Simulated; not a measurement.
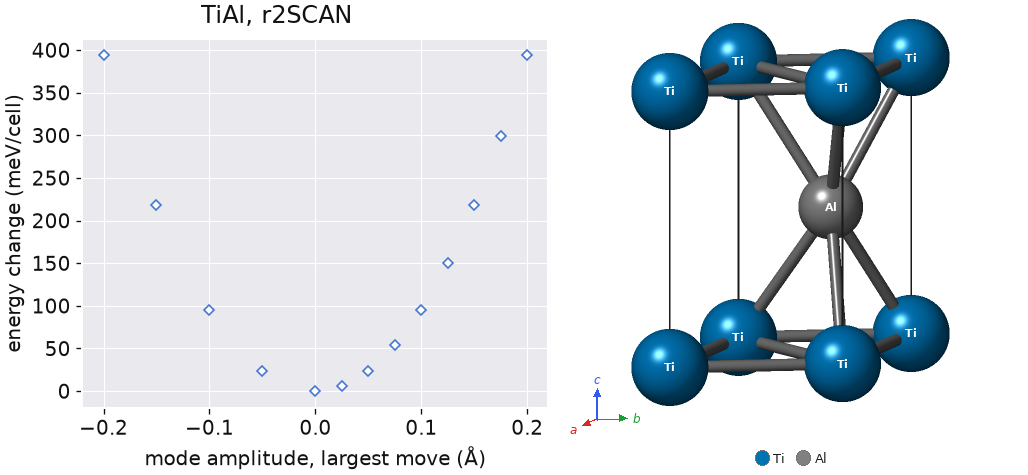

The plot gives the computed energy change against mode amplitude for TiAl, space group P-6m2 (No. 187). The cell is drawn beside the plot.

Cell as given: a = 2.869 Å, b = 2.869 Å, c = 4.634 Å, α = 90.00°, β = 90.00°, γ = 120.00°; 2 atoms.

Calculation: a normal mode of the cell frozen into a crystal at growing amplitude, by plane-wave density functional theory with PAW datasets, free energies less that of the undisturbed cell; scalar-relativistic. Level: r2SCAN, no spin polarisation.

wave cutoff 500 eV; k mesh 24×24×14; occupations Gaussian; smearing width 0.15 eV; k shift (0, 0, 0) (mesh steps); start relaxed.

The points at mode amplitude −0.15, −0.05, 0.1 and 0.2 follow from computed ones by symmetry.

Give the values behind the plot as a table.

```csv
"mode amplitude, largest move (Å)",energy change (meV/cell)
-0.200,393.7
-0.150,217.9
-0.100,95.7
-0.050,23.8
0.000,0.0
0.025,5.9
0.050,23.8
0.075,53.6
0.100,95.7
0.125,150.4
0.150,217.9
0.175,298.9
0.200,393.7
```

Timing: 9 of the runs behind this (r2SCAN single point; inputs of 2 atoms) took 25 to 97 s of wall time each (median 30 s), on 1 to 2 threads of Intel Xeon Platinum 8259CL (Skylake/Cascade Lake) or Intel Xeon at 2.5 GHz (Skylake/Cascade Lake). The hosts were shared, so the times are rough. The program was a development build.
